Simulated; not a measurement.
**SiC: density, localisation and related maps**

Input file:

```
crystal:
  lattice:
    - [0.1130100367, 2.2319482243, 2.2319482243]
    - [2.2319482243, 0.1130100367, 2.2319482243]
    - [2.2319482243, 2.2319482243, 0.1130100367]
  atoms:
    - { symbol: Si, position: [0.0, 0.0, 0.0] }
    - { symbol: C, position: [0.75, 0.75, 0.75] }
basis:
  ecutwfc: 420
kpoints:
  mp_grid: { grid: [12, 12, 12] }
hamiltonian:
  xc: pbe
scf:
  occupations: { method: gaussian, width: 0.05 }
output:
  forces: true
  stress: true
  eigenvalues: true
  write_density: true
  write_potential: true
  elf: true
  volumetric_format: npy
```

Command:

```sh
dft run input.yaml --threads 1 --pin off --max-ram 2560MiB --backend cpu --events-out ev --progress --plain --runs-dir out
```

Below, planes, directions and counts refer to the conventional cell (a = 3.00 Å, b = 3.00 Å, c = 7.93 Å, α = 90.00°, β = 90.00°, γ = 120.00°).

Space group R3m; not relaxed (largest force 0.5 eV/Å); computed pressure about 7 GPa in this cell.

Level of theory: DFT PBE, scalar-relativistic, plane waves, PAW.

Core electrons are frozen (PAW), and the valence fields are smoothed inside the atomic spheres.

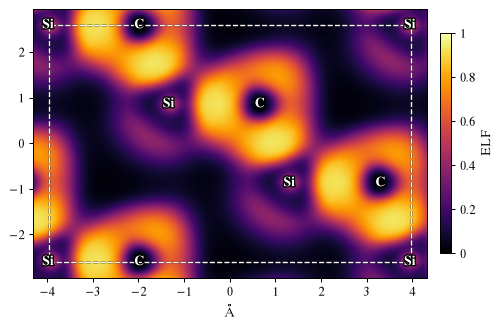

Figure 1. ELF on the (110) plane of the conventional cell.

Interpret the plot.

Answer. The section cuts through Si and C sites. Si–C (1.85 Å): the ELF peaks at about 0.95 between the atoms, as expected for a covalent bond. Si–C (1.98 Å): the ELF peaks at about 0.95 between the atoms; a shared electron pair.

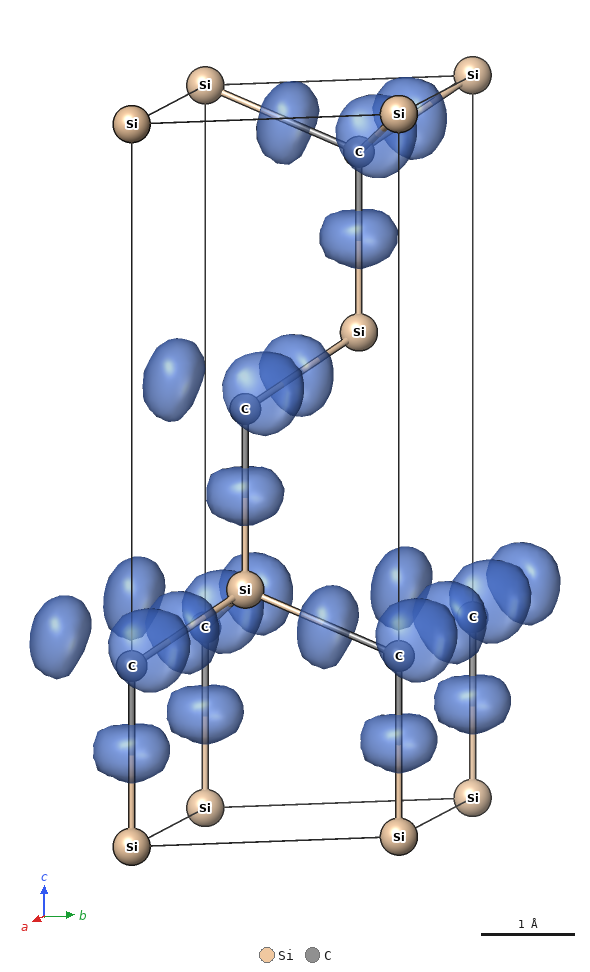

Figure 2. Isosurface of the ELF at 0.85 (blue), seen slightly off an axis. Core shells and regions of very low density are left out. Sticks mark near contacts.

Describe the localisation domains.

Answer. At this value the surface marks out twelve regions between bonded C–Si atoms (shared pairs), counted in one cell of 6 atoms. Any copies at cell faces, edges or corners count once.

Does the calculation make it a metal, or give it a gap?

Answer. It is gapped, with a Kohn–Sham gap of 1.1 eV at the computed k-points (the band edges may lie off the mesh, which would make the gap smaller).

Cost: a run of the PBE single point behind this (2 atoms in its input) took 5.2 s on one thread of Arm Neoverse V1, with a peak memory of 0.32 GiB. The host was shared with other jobs. The program was a development build.
